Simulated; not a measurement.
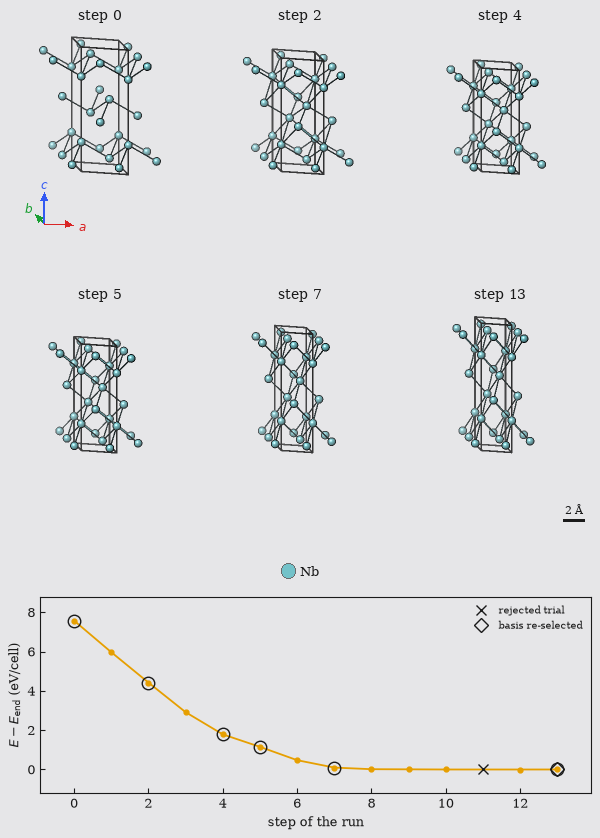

Frames of a relaxation of a crystal of Nb (a generated structure, set up in R-3m) (coarse preliminary run), marked on the history of the run. Style: ball-and-stick. Shown: the conventional cell (3 times the calculation's cell), slightly off an axis. Lengths and directions refer to the drawn axes.

Case: Sb → Nb on all its sites, cell and atoms relaxed.

The calculation used DFT PBE+D3(BJ), scalar-relativistic, plane waves, PAW.

Input file:
```yaml
crystal:
  lattice:
    - [2.4214199943, 1.3980074856, 4.1225417534]
    - [-2.4214199943, 1.3980074856, 4.1225417534]
    - [0.0, -2.7960149711, 4.1225417534]
  atoms:
    - { symbol: Nb, position: [0.2361958568, 0.2361958568, 0.2361958568] }
    - { symbol: Nb, position: [0.7638041432, 0.7638041432, 0.7638041432] }
basis:
  ecutwfc: 420
kpoints:
  mp_grid: { grid: [6, 6, 6] }
hamiltonian:
  xc: pbe
  dispersion: d3bj
scf:
  occupations: { method: gaussian, width: 0.1 }
output:
  forces: true
  stress: true
  eigenvalues: true
relax:
  adjacent_minimum: "off"
  f_tol: 0.05
  max_steps: 60
  cell: { stress_tol: 0.5 }
```

Launched with:
```bash
dft run input.yaml --threads 1 --pin off --max-ram 2560MiB --backend cpu --events-out ev --progress --plain --runs-dir out
```

**What happens along the run?**

The largest moves relative to the cell, 0.17 Å, are those of Nb1 and Nb2. Nb2 goes along −c. Cell: a = b 4.843 → 3.138 Å (−35.2 %), c 12.368 → 12.637 Å (+2.2 %). Volume −57.1 %. Among the contacts that change: Nb1–Nb1 4.843 → 3.138 Å, Nb1–Nb2 3.687 → 2.778 Å, Nb1–Nb2 (another image) 3.283 → 2.778 Å. New near contacts form: Nb1–Nb2 (3.69 → 2.78 Å). Among the angles between lasting bonds that change: Nb2–Nb1–Nb2 95.1° → 68.8°. The space group stays R-3m (No. 166). Over 11 accepted moves (13 points after the start) the energy falls by 7.579 eV per cell of the calculation. Largest force component: 0.44 eV/Å at the start, 0.00096 eV/Å at the end. Pressure: −21.36 GPa at the start and 0.02 GPa at the end. The line search rejected the trial step at point 11 of the run, counted from 0. The SCF was repeated once at an unchanged geometry on a basis and grid sized afresh for the cell, which shifted the energy by 1.2 meV per cell of the calculation at most. The run took 18 s on 1 thread of Intel(R) Xeon(R) 6975P-C (Granite Rapids) (shared host), peak memory 0.4 GiB. Energy changes below include the shifts from bases selected anew. From step 0 to 2: volume −25.8 %, energy −3.153 eV per cell of the calculation. From step 2 to 4: Nb atoms move most (0.13 Å), volume −27.5 %, energy −2.639 eV per cell of the calculation. From step 4 to 5: volume −9.4 %, energy −0.635 eV per cell of the calculation. From step 5 to 7: Nb atoms move most (0.04 Å), volume −12.6 %, energy −1.056 eV per cell of the calculation. From step 7 to 13: Nb atoms move most (0.03 Å), volume +0.8 %, energy −96.4 meV per cell of the calculation.

```
step  E − E(0), meV/atom  largest force component, eV/Å  pressure, GPa  volume, Å³/atom                      note
   0                0.00                         0.4415         -21.36           41.866                          
   1             -802.74                         0.0215         -23.20           36.168                          
   2            -1576.27                         0.5917         -24.39           31.057                          
   3            -2330.34                         0.7199         -23.77           26.479                          
   4            -2895.82                         0.0595         -16.80           22.512                          
   5            -3213.43                         0.2126         -10.17           20.404                          
   6            -3552.75                         0.4626          -3.30           18.757                          
   7            -3741.51                         0.7370           1.88           17.825                          
   8            -3782.44                         0.0056           0.66           17.849                          
   9            -3786.02                         0.0016           0.45           17.873                          
  10            -3790.04                         0.0041           0.43           17.907                          
  11            -3788.93                         0.1340          -1.62           18.148                  rejected
  12            -3790.31                         0.0010           0.04           17.960                          
  13            -3789.73                         0.0010           0.02           17.960  same geometry, new basis
```
